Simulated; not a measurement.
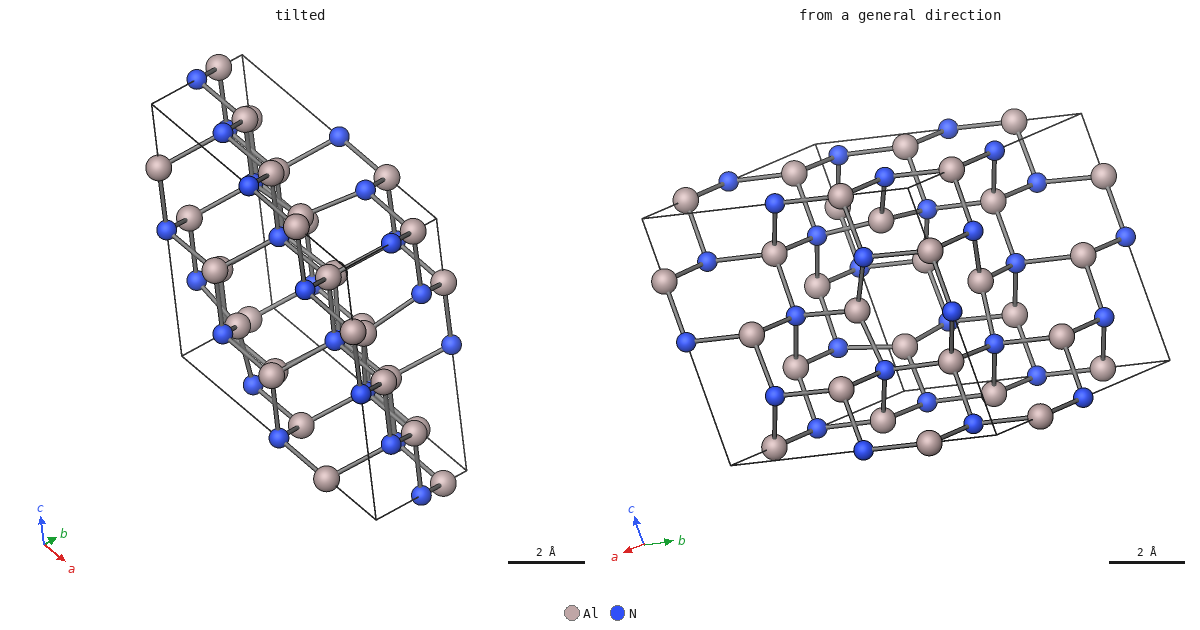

View slightly off an axis and from a general direction, drawn as a ball-and-stick model. The edges of the supercell are marked. The host is AlN, in a cell of 32 sites, and the cell carries a charge of +2.

> Spot the defect.

A nitrogen vacancy. Around the empty site lie four Al at about 2.1 Å.

Setup: unnamed code, DFT PBE, scalar-relativistic, plane waves, PAW; 420 eV cutoff, 1×1×1 k-points, Gaussian smearing of 0.01 eV, collinear spins.

> Does the defect carry a magnetic moment?

Yes, a net moment of 1.0 μB per cell in this solution.

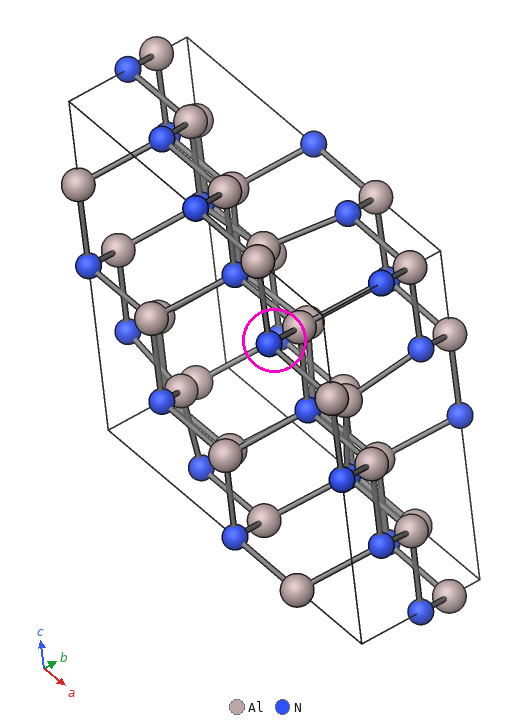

The same cell with a ring at the defect's site.

The atoms were relaxed in the host's cell with DFT PBE, scalar-relativistic, plane waves, PAW.

The PBE relaxation behind this (31 atoms in its input) took 8 s on 4 threads of Arm Neoverse V2, with a peak memory of 0.56 GiB. The machine was shared, so the time is rough. The program was a development build.
